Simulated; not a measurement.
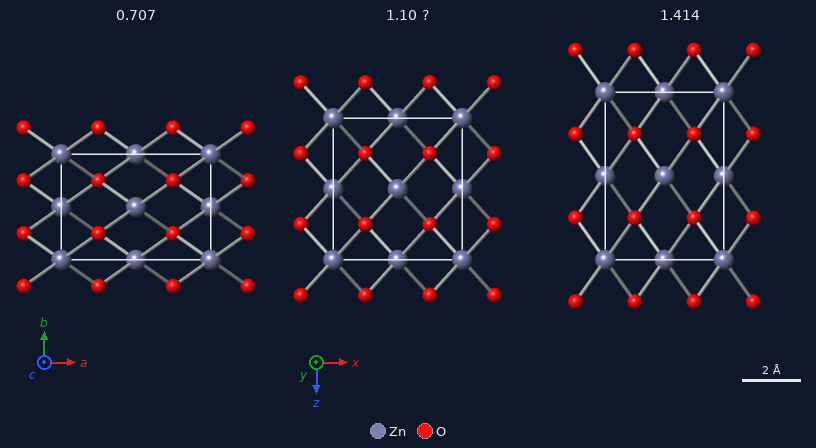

Crystalline ZnO (F-43m): the ratio of the cell's length along z to its lengths across, counted as 1 for the reference, is changed at fixed volume (a tetragonal or Bain path), with the atoms kept at their fractional coordinates. x, y and z are the Cartesian axes of the input. Style: ball-and-stick. Shown: the conventional cell (4 times the calculation's cell), along the c axis. Lengths and directions refer to the drawn axes.

All numbers below come from DFT PBEsol, scalar-relativistic, plane waves, PAW. Set-up: plane-wave cutoff 420 eV; k-point mesh 14 × 14 × 14; occupations gaussian; smearing width 0.05 eV; no spin polarisation. Energies (free energies at the smearing named) are counted from the cell as listed in its source, which wasn't relaxed.

```json
{"axial ratio over its reference value": "0.707", "ΔE (meV/atom)": "108.0"}
{"axial ratio over its reference value": "0.780", "ΔE (meV/atom)": "57.5"}
{"axial ratio over its reference value": "0.850", "ΔE (meV/atom)": "26.3"}
{"axial ratio over its reference value": "0.920", "ΔE (meV/atom)": "7.5"}
{"axial ratio over its reference value": "1.000", "ΔE (meV/atom)": "0.0"}
{"axial ratio over its reference value": "1.100", "ΔE (meV/atom)": "?"}
{"axial ratio over its reference value": "1.200", "ΔE (meV/atom)": "53.6"}
{"axial ratio over its reference value": "1.300", "ΔE (meV/atom)": "126.2"}
{"axial ratio over its reference value": "1.414", "ΔE (meV/atom)": "250.4"}
```

Estimate the missing energy from the other rows, and compare with the calculation.

Answer. A straight line between the two neighbours gives 26.8 meV/atom. A cubic through the four nearest rows (0.920, 1.000, 1.200, 1.300) gives, with Lagrange weights, (−0.2350)(7.5) + (0.7500)(0.0) + (0.6429)(53.6) + (−0.1579)(126.2) = 12.8 meV/atom. The calculation gives 12.7 meV/atom, so the cubic is 0.1 meV/atom too high and the straight line 14.1 meV/atom too high, as the curve bends upwards here.

The whole profile:

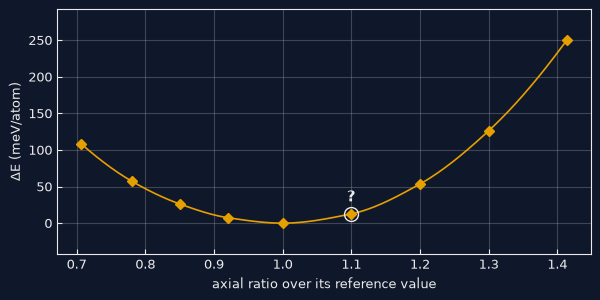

Time and hardware: 9 of the runs behind this (PBEsol single point; inputs of 2 atoms) needed 6.1 to 18 s of wall time each (median 13 s), on one thread of Arm Neoverse N1. Launch command: `dft run input.yaml --threads 1 --pin off --max-ram 1228MiB --backend cpu --events-out ev --progress --plain --runs-dir out`. The hosts were shared, and the program was a development build.
